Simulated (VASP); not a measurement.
## A series of single points on MoSi₂

System: MoSi₂ (P6₂22, 9 atoms in the cell).
Method: Kohn-Sham DFT of a periodic cell, PBEsol, VASP PAW PBE potentials, recommended, no spin polarisation (VASP 6.6.1).

The 7 runs differ only in the geometry, by an even scaling of the cell at fixed fractional positions. The structure derives from a Materials Project entry.

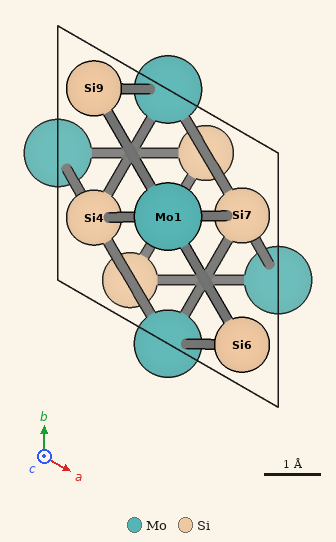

Figure 1. The structure of run 4 (ball-and-stick view of the cell of the calculation, along the c axis; atoms are numbered from 1 in the order of the input).

### INCAR of run 4
```
ALGO = Normal
EDIFF = 1E-7
ENCUT = 520
GGA = PS
ISIF = 2
ISMEAR = -1
KPAR = 4
LASPH = T
LCHARG = F
LREAL = F
LWAVE = F
NBANDS = 43
NELM = 80
PREC = Accurate
SIGMA = 0.05
```

### KPOINTS of run 4
```
k-points
0
Gamma
  7 7 4
```

### POSCAR of run 4
```
Si2Mo
1.0
    4.5854715599      0.0000000000      0.0000000000
   -2.2927357800      3.9711348592      0.0000000000
    0.0000000000      0.0000000000      6.5797601000
Mo Si
3 6
Direct
    0.5000000000      0.5000000000      0.8333333333
    0.0000000000      0.5000000000      0.1666666667
    0.5000000000      0.0000000000      0.5000000000
    0.1638729800      0.3277459600      0.5000000000
    0.6722540400      0.8361270200      0.1666666667
    0.8361270200      0.1638729800      0.8333333333
    0.8361270200      0.6722540400      0.5000000000
    0.3277459600      0.1638729800      0.1666666667
    0.1638729800      0.8361270200      0.8333333333
```

Command:
```bash
cat potpaw_PBE.64/Mo_sv/POTCAR potpaw_PBE.64/Si/POTCAR > POTCAR
mpirun -np 4 vasp_std > vasp.out
```

Lattice vectors (Å) and fractional positions of run 4:
```
   4.585472    0.000000    0.000000
  -2.292736    3.971135    0.000000
   0.000000    0.000000    6.579760
Mo  0.500000  0.500000  0.833333
Mo -0.000000  0.500000  0.166667
Mo  0.500000  0.000000  0.500000
Si  0.163873  0.327746  0.500000
Si  0.672254  0.836127  0.166667
Si  0.836127  0.163873  0.833333
Si  0.836127  0.672254  0.500000
Si  0.327746  0.163873  0.166667
Si  0.163873  0.836127  0.833333
```

Run 3 differs from it as follows:
```diff
-    4.5854715599      0.0000000000      0.0000000000
-   -2.2927357800      3.9711348592      0.0000000000
-    0.0000000000      0.0000000000      6.5797601000
+    4.5546956557      0.0000000000      0.0000000000
+   -2.2773478279      3.9444821443      0.0000000000
+    0.0000000000      0.0000000000      6.5355993057
```

### Results, with one run withheld

```tsv
run	volume per atom (Å³)	free energy per atom, from the lowest run given (meV)	pressure (GPa)	gap on the mesh (eV)
1	12.514	30.83	14.25	0.24
2	12.780	11.90	8.56	0.25
3	13.046	?	?	?
4	13.313	0.00	−1.12	0.26
5	13.579	5.29	−5.23	0.26
6	13.845	17.04	−8.91	0.26
7	14.111	34.60	−12.21	0.26
```

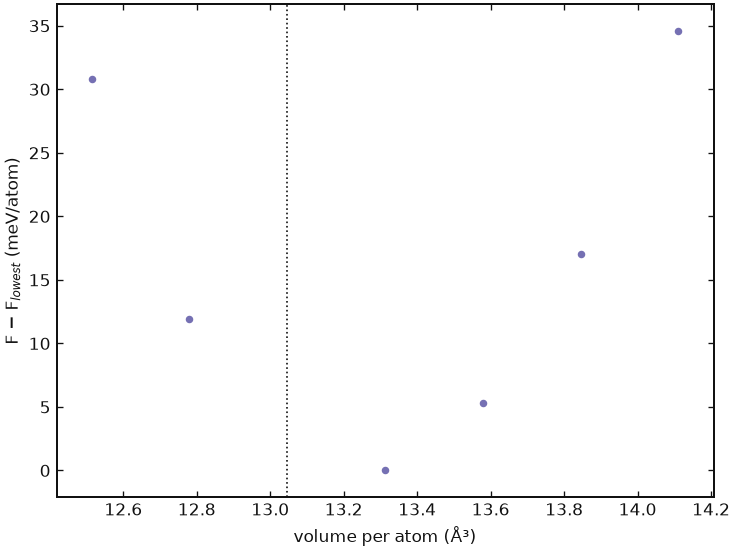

Figure 2. Free energy per atom of the runs given; the dotted line marks run 3.

Fit the runs given and predict run 3.

A cubic polynomial in V^(−2/3) (the Birch–Murnaghan form), fitted to the 6 runs given, misses them by under 0.01 meV per atom. With x = V^(−2/3) − 0.17781 Å⁻², it reads F = 0.19371 − 1045.7 x + 6.4464e+05 x² + 7.245e+05 x³ (meV per atom). At run 3 it gives 1.93 meV per atom, and the run itself gives 1.93. The slope of the fit gives a pressure −dF/dV of 3.50 GPa there, and the run prints 3.46 GPa. The fit has its minimum at 13.247 Å³ per atom, where V d²F/dV² gives 222 GPa. Cell shape and fractional positions are held, so this is the stiffness under even scaling; the relaxed bulk modulus wasn't computed.

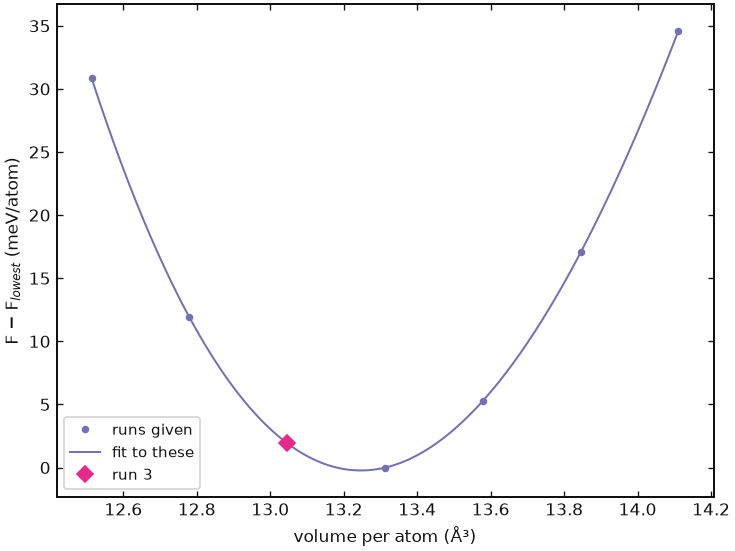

Figure 3. The fit and the withheld run.

### OSZICAR and lines of OUTCAR (run 3)
```
N       E                     dE             d eps       ncg     rms          rms(c)
DAV:   1     0.532521607657E+03    0.53252E+03   -0.36434E+04  2208   0.148E+03
DAV:   2    -0.524754802840E+02   -0.58500E+03   -0.56474E+03  2344   0.397E+02
DAV:   3    -0.771684668091E+02   -0.24693E+02   -0.24172E+02  2629   0.719E+01
DAV:   4    -0.776107427401E+02   -0.44228E+00   -0.43946E+00  2544   0.904E+00
DAV:   5    -0.776190041386E+02   -0.82614E-02   -0.82402E-02  2581   0.117E+00    0.412E+01
DAV:   6    -0.754329912502E+02    0.21860E+01   -0.16050E+01  2425   0.188E+01    0.957E+00
DAV:   7    -0.750995823537E+02    0.33341E+00   -0.26852E+00  2402   0.731E+00    0.875E+00
DAV:   8    -0.749700044771E+02    0.12958E+00   -0.38208E-01  2450   0.326E+00    0.769E-01
DAV:   9    -0.749690200393E+02    0.98444E-03   -0.19492E-02  2711   0.540E-01    0.411E-01
DAV:  10    -0.749685604941E+02    0.45955E-03   -0.45865E-03  2415   0.391E-01    0.177E-01
DAV:  11    -0.749683599236E+02    0.20057E-03   -0.10422E-03  2458   0.169E-01    0.280E-02
DAV:  12    -0.749683583438E+02    0.15798E-05   -0.36982E-05  2458   0.288E-02    0.149E-02
DAV:  13    -0.749683574896E+02    0.85413E-06   -0.21385E-06  2277   0.635E-03    0.229E-03
DAV:  14    -0.749683574260E+02    0.63635E-07   -0.79064E-08  1501   0.134E-03
   1 F= -.74968357E+02 E0= -.74967434E+02  d E =-.184754E-02
[... from OUTCAR:]
  free energy    TOTEN  =       -74.96835743 eV
  energy without entropy =      -74.96650989  energy(sigma->0) =      -74.96743366
 E-fermi :  13.1730     XC(G=0): -12.6394     alpha+bet :-20.2388
  free  energy   TOTEN  =       -74.9683574260 eV
  energy  without entropy=      -74.9665098882  energy(sigma->0) =      -74.96743366
```

Wall-clock times with 9 atoms in the input: PBEsol equation of state (6 runs), 40 to 49 s each; PBEsol single point, 47 s. They ran on 4 MPI ranks of AMD EPYC 7R13 (Zen 3). This isn't a like-for-like benchmark. The hosts were shared with other jobs.
